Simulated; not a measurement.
System: LiHg, space group Pm-3m (No. 221).

Input file:
```
crystal:
  lattice:
    - [3.2512117653, 0.0, 0.0]
    - [0.0, 3.2512117653, 0.0]
    - [0.0, 0.0, 3.2512117653]
  atoms:
    - { symbol: Li, position: [0.0, 0.0, 0.0] }
    - { symbol: Hg, position: [0.5, 0.5, 0.5] }
basis:
  ecutwfc: 420
  ecutrho_ratio: 4
kpoints:
  mp_grid: { grid: [10, 10, 10] }
hamiltonian:
  xc: pbesol
scf:
  occupations: { method: methfessel_paxton, width: 0.2 }
output: {}
phonons:
  supercell: [2, 2, 2]
  qpath:
    path:
      - [[0.0, 0.0, 0.0], [0.0, 0.5, 0.0], [0.5, 0.5, 0.0], [0.0, 0.0, 0.0], [0.5, 0.5, 0.5], [0.0, 0.5, 0.0]]
      - [[0.5, 0.5, 0.5], [0.5, 0.5, 0.0]]
    npoints: 6
  electrical_resistivity: { mesh: [20, 20, 20], temperatures: [50, 100, 200, 300, 500] }
  superconductivity: { mesh: [20, 20, 20], eliashberg_equations: false }
```

Run as:
```bash
dft run input.yaml --threads 8 --pin off --max-ram 15360MiB --backend cpu --events-out ev --progress --plain --runs-dir out
```

How it was computed, with an electronic-structure code: plane-wave density functional theory, PAW datasets, Methfessel-Paxton smearing 0.2 eV: resistivity and Hall coefficient from the Boltzmann equation with scattering by harmonic phonons alone, displaced supercell. Level: PBEsol, no spin polarisation.

```csv
setting,value
PAW set,soft_2
wave cutoff,420 eV
k mesh,10×10×10
supercell,"(2, 2, 2)"
fine mesh,20×20×20
```

The resistivity zz equals the resistivity xx.

What does the calculation give for the resistivity xx and Hall coefficient against temperature? The temperature takes the values 50, 100, 200, 300, 500 K.

The resistivity xx rises from 1.0 μΩ·cm at temperature 50 K to 15.0 μΩ·cm at 500 K. The Hall coefficient rises from −10.41 ×10⁻¹¹ m³/C at temperature 50 K to −9.78 ×10⁻¹¹ m³/C at 500 K. The transport lambda xx is 0.525. The transport lambda zz is 0.525. The plasma energy xx is 8.3 eV.

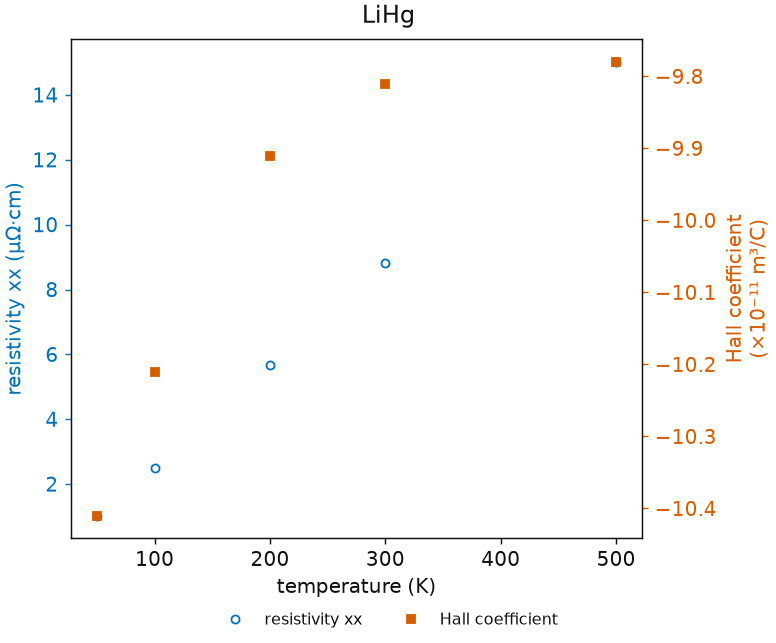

Limits of the calculation: no spin-orbit coupling, which matters for these elements; not converged in the fine mesh; small supercell, couplings not converged in it.

The PBEsol phonon run behind this took 30 s (wall time) on 8 threads of Intel Xeon at 2.7 GHz, with a peak memory of 2 GiB. The host was shared, so the time is rough. The program was a development build.
